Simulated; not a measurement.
## Single-point calculation, with input and output: Ti16O31 (part 3 of 3)

Ti16O31 (defect cell, 47 atoms in the cell); DFT PBE, scalar-relativistic, plane waves, PAW, spin-polarised; cutoff 420 eV, 2×2×1 k-mesh, Gaussian smearing of 0.05 eV, collinear spins. The structure derives from a Materials Project entry.

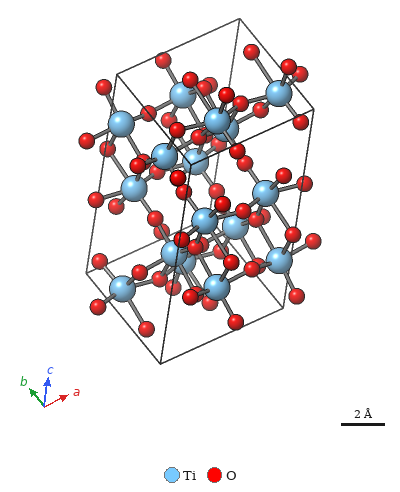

*The structure (ball-and-stick view of the cell of the calculation, seen at an oblique angle; bonded neighbours outside the cell are drawn too). An atom can appear more than once, as a periodic image.*

Output, continued
```
  k-point 0 ↑: bands = ["-50.0940", "-50.0831", "-50.0780", "-50.0664", "-50.0521", "-50.0257", "-49.9973", "-49.9651", "-49.9573", "-49.9539", "-49.9412", "-49.9173", "-49.8776", "-49.7550", "-49.6899", "-49.5629", "-26.4899", "-26.4635", "-26.4483", "-26.4350", "-26.4187", "-26.4082", "-26.4016", "-26.3994", "-26.3929", "-26.3801", "-26.3735", "-26.3648", "-26.3557", "-26.3364", "-26.3242", "-26.3203", "-26.3115", "-26.2987", "-26.2914", "-26.2863", "-26.2821", "-26.2722", "-26.2680", "-26.2610",
      "-26.2555", "-26.2430", "-26.2373", "-26.2243", "-26.2211", "-26.2110", "-26.2034", "-26.1968", "-26.1891", "-26.1848", "-26.1845", "-26.1771", "-26.1599", "-26.1570", "-26.1275", "-26.1044", "-26.0529", "-26.0241", "-25.9881", "-25.9857", "-25.9489", "-25.8794", "-25.8246", "-25.6504", "-11.3291", "-11.0701", "-10.7704", "-10.6628", "-10.5477", "-10.5337", "-10.2957", "-10.2913", "-10.2554", "-10.2413", "-10.1822", "-10.1477", "-10.1132", "-10.0793", "-10.0453", "-10.0393",
      "-10.0134", "-9.9780", "-9.9519", "-9.8855", "-9.7807", "-9.7723", "-9.7536", "-9.7357", "-9.7203", "-9.7108", "-9.6791", "-9.6753", "-9.6589", "-9.6187", "-9.5756", "1.7494", "1.7589", "1.8238", "1.8456", "1.9504", "2.0063", "2.0312", "2.0533", "2.0806", "2.1479", "2.1674", "2.2224", "2.2405", "2.2562", "2.2960", "2.3096", "2.3491", "2.4691", "2.5254", "2.5658", "2.5730", "2.6103", "2.6180", "2.6563", "2.6979",
      "2.7214", "2.7632", "2.8161", "2.8797", "2.8875", "2.9302", "2.9628", "3.0448", "3.0865", "3.1464", "3.1897", "3.1934", "3.3511", "3.4330", "3.5080", "3.5662", "3.6231", "3.6748", "3.6868", "3.7334", "3.7797", "3.8327", "3.8970", "3.9482", "3.9999", "4.0839", "4.1463", "4.1815", "4.2140", "4.2865", "4.3406", "4.3489", "4.4376", "4.5099", "4.5729", "4.6049", "4.6216", "4.6963", "4.7329", "4.7424",
      "4.7572", "4.7710", "4.7903", "4.8122", "4.8231", "4.8561", "4.9137", "4.9200", "4.9515", "4.9989", "5.0721", "5.1182", "5.1428", "5.1615", "5.1772", "5.2160", "5.2887", "5.3738", "5.4826", "5.6028", "5.6185", "5.7213", "5.7887", "5.7993", "5.8292", "5.8498", "5.9056", "5.9579", "8.6956", "8.8335", "9.0231", "9.1136", "9.1277", "9.1414", "9.2092", "9.2528", "9.2655", "9.3478", "9.3639", "9.3699",
      "9.4378", "9.5321", "9.5373", "9.5598", "9.5777", "9.7054", "9.8271", "9.8636", "9.9380", "9.9747", "10.0140", "10.0303", "10.0556", "10.0682", "10.1328", "10.2316", "10.3563", "10.3732", "10.4163", "10.4329", "10.4765", "10.4813", "10.5472", "10.5691", "10.6613", "10.6743", "10.6916", "10.7362", "10.7910", "10.8897", "10.9308", "10.9384", "11.0050", "11.0196", "11.0279", "11.1248", "11.1696"]
  k-point 1 ↑: bands = ["-50.0939", "-50.0833", "-50.0780", "-50.0663", "-50.0522", "-50.0257", "-49.9973", "-49.9651", "-49.9574", "-49.9538", "-49.9412", "-49.9173", "-49.8776", "-49.7550", "-49.6899", "-49.5629", "-26.4870", "-26.4594", "-26.4549", "-26.4341", "-26.4192", "-26.4127", "-26.4012", "-26.3945", "-26.3943", "-26.3799", "-26.3678", "-26.3622", "-26.3506", "-26.3427", "-26.3355", "-26.3266", "-26.3059", "-26.3000", "-26.2926", "-26.2888", "-26.2807", "-26.2717", "-26.2662", "-26.2570",
      "-26.2541", "-26.2472", "-26.2368", "-26.2223", "-26.2213", "-26.2047", "-26.1999", "-26.1956", "-26.1889", "-26.1876", "-26.1849", "-26.1788", "-26.1617", "-26.1581", "-26.1281", "-26.1040", "-26.0539", "-26.0240", "-25.9876", "-25.9859", "-25.9487", "-25.8802", "-25.8241", "-25.6506", "-11.2069", "-11.1831", "-10.7321", "-10.6824", "-10.5842", "-10.4978", "-10.3639", "-10.3054", "-10.2985", "-10.1927", "-10.1757", "-10.1465", "-10.1185", "-10.0885", "-10.0530", "-10.0429",
      "-10.0080", "-9.9612", "-9.9429", "-9.8784", "-9.8038", "-9.7747", "-9.7671", "-9.7424", "-9.7164", "-9.6877", "-9.6835", "-9.6569", "-9.6393", "-9.6174", "-9.5620", "1.7116", "1.7401", "1.8195", "1.8397", "2.0345", "2.0442", "2.0706", "2.0825", "2.1022", "2.1405", "2.1535", "2.1673", "2.2107", "2.2251", "2.2400", "2.3049", "2.3270", "2.4383", "2.4906", "2.5646", "2.6008", "2.6370", "2.6648", "2.6882", "2.7717",
      "2.7884", "2.8056", "2.8311", "2.8521", "2.8872", "2.9100", "2.9469", "3.0040", "3.0653", "3.1212", "3.2597", "3.2832", "3.3354", "3.3801", "3.4179", "3.5032", "3.5447", "3.6346", "3.7093", "3.7322", "3.7922", "3.9067", "3.9989", "4.0260", "4.0632", "4.0666", "4.1114", "4.1172", "4.1488", "4.2052", "4.2997", "4.3792", "4.4010", "4.4790", "4.4919", "4.5475", "4.5667", "4.6314", "4.7237", "4.7427",
      "4.7863", "4.8050", "4.8135", "4.8571", "4.8933", "4.9476", "5.0034", "5.0174", "5.0576", "5.1052", "5.1116", "5.1436", "5.1505", "5.1850", "5.2892", "5.3117", "5.3400", "5.4080", "5.4193", "5.4517", "5.4972", "5.5030", "5.6619", "5.6900", "5.7748", "5.8435", "5.9085", "5.9799", "8.6985", "8.8827", "8.9198", "9.1069", "9.1554", "9.1920", "9.2258", "9.2840", "9.2964", "9.3713", "9.4341", "9.4468",
      "9.4866", "9.5261", "9.5525", "9.6138", "9.6333", "9.7036", "9.7261", "9.8032", "9.9011", "9.9164", "9.9682", "9.9894", "10.0287", "10.0902", "10.1656", "10.2434", "10.2728", "10.3043", "10.3450", "10.3680", "10.4973", "10.5470", "10.5707", "10.5942", "10.6291", "10.6700", "10.6950", "10.7924", "10.8184", "10.9090", "10.9287", "10.9943", "11.0012", "11.0538", "11.0743", "11.1216", "11.1509"]
  k-point 2 ↑: bands = ["-50.0939", "-50.0831", "-50.0780", "-50.0665", "-50.0522", "-50.0256", "-49.9973", "-49.9651", "-49.9574", "-49.9539", "-49.9412", "-49.9174", "-49.8776", "-49.7550", "-49.6899", "-49.5629", "-26.4892", "-26.4628", "-26.4477", "-26.4350", "-26.4167", "-26.4054", "-26.3972", "-26.3876", "-26.3716", "-26.3619", "-26.3558", "-26.3534", "-26.3495", "-26.3390", "-26.3341", "-26.3262", "-26.3203", "-26.3128", "-26.3097", "-26.2975", "-26.2841", "-26.2714", "-26.2631", "-26.2528",
      "-26.2513", "-26.2458", "-26.2346", "-26.2236", "-26.2167", "-26.2150", "-26.2042", "-26.2016", "-26.1907", "-26.1901", "-26.1818", "-26.1764", "-26.1723", "-26.1608", "-26.1353", "-26.1171", "-26.0521", "-26.0277", "-25.9888", "-25.9862", "-25.9480", "-25.8794", "-25.8243", "-25.6501", "-11.0257", "-11.0060", "-10.7905", "-10.7217", "-10.5327", "-10.5199", "-10.3815", "-10.3744", "-10.1969", "-10.1890", "-10.1599", "-10.1266", "-10.1147", "-10.0839", "-10.0693", "-10.0485",
      "-9.9997", "-9.9827", "-9.9360", "-9.9088", "-9.8854", "-9.8626", "-9.8422", "-9.7373", "-9.7240", "-9.7173", "-9.7028", "-9.6739", "-9.6681", "-9.6257", "-9.5791", "1.6363", "1.7042", "1.7077", "1.7377", "1.8854", "1.9390", "1.9588", "1.9657", "2.0899", "2.1249", "2.2023", "2.2224", "2.2467", "2.2645", "2.2679", "2.2826", "2.3200", "2.4758", "2.4832", "2.5418", "2.5630", "2.6235", "2.6573", "2.6977", "2.7605",
      "2.8290", "2.9052", "2.9708", "2.9780", "3.0364", "3.0608", "3.1138", "3.1363", "3.1946", "3.2176", "3.2899", "3.3747", "3.4010", "3.4383", "3.4526", "3.4924", "3.5985", "3.6507", "3.6937", "3.7701", "3.8201", "3.8635", "3.9198", "3.9243", "3.9601", "4.0083", "4.0305", "4.1374", "4.1582", "4.1782", "4.2115", "4.2720", "4.3523", "4.3806", "4.4196", "4.5294", "4.5531", "4.5854", "4.5919", "4.6222",
      "4.6734", "4.7218", "4.7567", "4.8294", "4.8547", "4.8858", "4.9541", "5.0105", "5.0754", "5.1376", "5.1905", "5.2090", "5.3061", "5.3354", "5.4078", "5.4405", "5.4552", "5.5220", "5.6083", "5.6761", "5.6962", "5.7434", "5.7768", "5.8379", "5.8614", "5.8636", "5.9487", "5.9782", "8.6776", "9.1395", "9.1679", "9.1868", "9.2016", "9.2254", "9.2628", "9.3133", "9.3407", "9.3680", "9.3876", "9.3940",
      "9.4206", "9.4668", "9.5115", "9.5288", "9.5652", "9.6051", "9.6286", "9.6669", "9.6875", "9.7466", "9.7683", "9.8437", "9.8781", "9.9449", "10.0753", "10.0914", "10.1133", "10.1438", "10.1736", "10.2405", "10.2571", "10.3254", "10.3973", "10.4237", "10.4610", "10.4767", "10.5167", "10.5196", "10.5469", "10.6199", "10.6414", "10.6829", "10.7192", "10.7339", "10.8111", "10.8223", "10.8531"]
  k-point 3 ↓: bands = ["-50.0938", "-50.0832", "-50.0780", "-50.0664", "-50.0523", "-50.0257", "-49.9972", "-49.9650", "-49.9574", "-49.9538", "-49.9412", "-49.9174", "-49.8776", "-49.7550", "-49.6899", "-49.5629", "-26.4869", "-26.4589", "-26.4549", "-26.4336", "-26.4165", "-26.4121", "-26.3918", "-26.3829", "-26.3664", "-26.3582", "-26.3548", "-26.3513", "-26.3496", "-26.3411", "-26.3390", "-26.3316", "-26.3292", "-26.3169", "-26.3089", "-26.2959", "-26.2874", "-26.2645", "-26.2624", "-26.2540",
      "-26.2483", "-26.2452", "-26.2337", "-26.2252", "-26.2205", "-26.2104", "-26.2026", "-26.1962", "-26.1924", "-26.1894", "-26.1836", "-26.1783", "-26.1702", "-26.1634", "-26.1363", "-26.1164", "-26.0531", "-26.0277", "-25.9890", "-25.9857", "-25.9478", "-25.8802", "-25.8238", "-25.6504", "-10.9405", "-10.9101", "-10.8673", "-10.8457", "-10.4957", "-10.4295", "-10.4087", "-10.4008", "-10.2431", "-10.2389", "-10.2217", "-10.1638", "-10.1043", "-10.0795", "-10.0535", "-10.0347",
      "-9.9949", "-9.9776", "-9.9433", "-9.9161", "-9.8629", "-9.8473", "-9.8254", "-9.7461", "-9.7398", "-9.7173", "-9.6973", "-9.6538", "-9.6514", "-9.6147", "-9.5606", "1.6311", "1.6928", "1.7082", "1.7225", "1.9407", "1.9698", "1.9928", "2.0072", "2.0998", "2.1199", "2.1444", "2.1658", "2.1950", "2.2720", "2.2860", "2.2964", "2.3381", "2.3575", "2.4473", "2.5698", "2.6245", "2.6582", "2.6958", "2.7171", "2.7952",
      "2.8463", "2.9055", "2.9471", "3.0044", "3.0602", "3.0945", "3.1055", "3.1197", "3.1861", "3.1892", "3.2015", "3.2604", "3.3442", "3.4039", "3.4837", "3.6296", "3.6685", "3.6940", "3.7454", "3.7598", "3.8258", "3.8606", "3.8860", "3.8934", "3.9065", "3.9596", "3.9992", "4.0347", "4.0965", "4.1658", "4.2017", "4.3064", "4.3320", "4.3476", "4.4630", "4.5034", "4.5252", "4.5561", "4.6545", "4.7004",
      "4.7183", "4.7966", "4.8511", "4.8658", "4.9032", "4.9193", "4.9829", "5.0609", "5.0762", "5.1724", "5.2054", "5.2534", "5.3360", "5.3823", "5.4244", "5.4325", "5.4773", "5.5342", "5.5584", "5.5789", "5.6890", "5.7211", "5.7354", "5.7683", "5.7978", "5.8111", "5.8740", "5.8875", "8.6673", "9.0873", "9.1072", "9.1848", "9.2293", "9.2751", "9.2884", "9.3180", "9.3634", "9.3869", "9.3933", "9.4061",
      "9.4353", "9.4622", "9.5075", "9.5390", "9.5616", "9.6056", "9.6483", "9.6728", "9.6895", "9.7341", "9.7716", "9.8309", "9.8673", "9.8802", "10.0837", "10.1158", "10.1660", "10.1848", "10.2133", "10.2457", "10.2746", "10.3424", "10.3768", "10.4076", "10.4399", "10.4729", "10.5231", "10.5309", "10.5730", "10.5839", "10.6475", "10.6692", "10.6957", "10.7083", "10.7474", "10.7982", "10.8133"]
--- Löwdin populations: 47 sites ---
  site symbol       q [e]    m [muB]
     0     Ti     10.6540     0.0000
     1     Ti     10.6571     0.0000
     2     Ti     10.6593     0.0000
     3     Ti     10.6586     0.0000
     4     Ti     10.7453    -0.0000
     5     Ti     10.6371     0.0000
     6     Ti     10.6419     0.0000
     7     Ti     10.6341    -0.0000
     8     Ti     10.8012     0.0000
     9     Ti     10.6600     0.0000
    10     Ti     10.6695     0.0000
    11     Ti     10.6613     0.0000
    12     Ti     10.8423    -0.0001
    13     Ti     10.6455     0.0000
    14     Ti     10.6444     0.0000
    15     Ti     10.6477     0.0000
    16      O      6.6384    -0.0000
    17      O      6.6434    -0.0000
    18      O      6.6349    -0.0000
    19      O      6.6560    -0.0000
    20      O      6.6611    -0.0000
    21      O      6.6602    -0.0000
    22      O      6.6627    -0.0000
    23      O      6.5654     0.0000
    24      O      6.5362    -0.0000
    25      O      6.5610    -0.0000
    26      O      6.5436    -0.0000
    27      O      6.6464    -0.0000
    28      O      6.6482    -0.0000
    29      O      6.6454    -0.0000
    30      O      6.6446    -0.0000
    31      O      6.7015    -0.0000
    32      O      6.7126    -0.0000
    33      O      6.7024    -0.0000
    34      O      6.7100    -0.0000
    35      O      6.5492    -0.0000
    36      O      6.5445    -0.0000
    37      O      6.5426    -0.0000
    38      O      6.5614     0.0000
    39      O      6.7145    -0.0000
    40      O      6.7101    -0.0000
    41      O      6.6988    -0.0000
    42      O      6.7069    -0.0000
    43      O      6.6421    -0.0000
    44      O      6.6510    -0.0000
    45      O      6.6592     0.0000
    46      O      6.6625     0.0000
  spilling = 0.003502 (of n_electrons = 378.000000)
--- Bader charges: 47 sites ---
  site symbol  charge [e]  shift [e]    m [muB]
     0     Ti      2.2457     0.0052     0.0000
     1     Ti      2.2476     0.0055     0.0000
     2     Ti      2.2416     0.0055     0.0000
     3     Ti      2.2349     0.0056     0.0000
     4     Ti      2.0542     0.0040     0.0000
     5     Ti      2.2657     0.0043     0.0000
     6     Ti      2.2574     0.0044     0.0000
     7     Ti      2.2564     0.0044     0.0000
     8     Ti      2.0180     0.0048     0.0000
     9     Ti      2.2456     0.0058     0.0000
    10     Ti      2.2313     0.0058     0.0000
    11     Ti      2.2405     0.0056     0.0000
    12     Ti      1.8635     0.0029    -0.0001
    13     Ti      2.2554     0.0046     0.0000
    14     Ti      2.2629     0.0043     0.0000
    15     Ti      2.2562     0.0046     0.0000
    16      O     -1.1387     0.0025     0.0000
    17      O     -1.1449     0.0023     0.0000
    18      O     -1.1326     0.0026     0.0000
    19      O     -1.1397     0.0018     0.0000
    20      O     -1.1439     0.0017     0.0000
    21      O     -1.1533     0.0018     0.0000
    22      O     -1.1554     0.0018     0.0000
    23      O     -1.0570     0.0043     0.0000
    24      O     -1.0242     0.0047     0.0000
    25      O     -1.0290     0.0047     0.0000
    26      O     -1.0303     0.0046     0.0000
    27      O     -1.1902     0.0023     0.0000
    28      O     -1.1427     0.0023     0.0000
    29      O     -1.1413     0.0023     0.0000
    30      O     -1.1418     0.0022     0.0000
    31      O     -1.2052     0.0011     0.0000
    32      O     -1.2162     0.0013     0.0000
    33      O     -1.2052     0.0013     0.0000
    34      O     -1.2130     0.0013     0.0000
    35      O     -1.0338     0.0044     0.0000
    36      O     -1.0312     0.0046     0.0000
    37      O     -1.0286     0.0045     0.0000
    38      O     -1.0454     0.0045     0.0000
    39      O     -1.2411     0.0008     0.0000
    40      O     -1.2082     0.0012     0.0000
    41      O     -1.2017     0.0014     0.0000
    42      O     -1.2052     0.0013     0.0000
    43      O     -1.1311     0.0019     0.0000
    44      O     -1.1407     0.0020     0.0000
    45      O     -1.1521     0.0018     0.0000
    46      O     -1.1529     0.0018     0.0000
  estimated error of the sums over rays = 5.6e-4 e
```

Results in brief

- outcome: converged
- electrons treated: 378
- free energy: −57649.7137 eV
- Fermi energy: 8.772 eV
- gap on the k-point mesh: 0.14 eV
- net moment of the cell: 0.00 μB
- integrated absolute moment: 0.00 μB
- largest force (length of the vector): 0.034 eV/Å
- hardware: 4 threads of Arm Neoverse N1, 98 GiB of memory available, shared host
- wall time: 5.5 min (CPU time 21 min)
- peak memory: 2.9 GiB

The program warns: starting moments were lost or changed. The mesh needn't hold the band edges, so the true gap of this method can differ. The k-point mesh may be coarse for a cell of this size, so the results may not be converged.
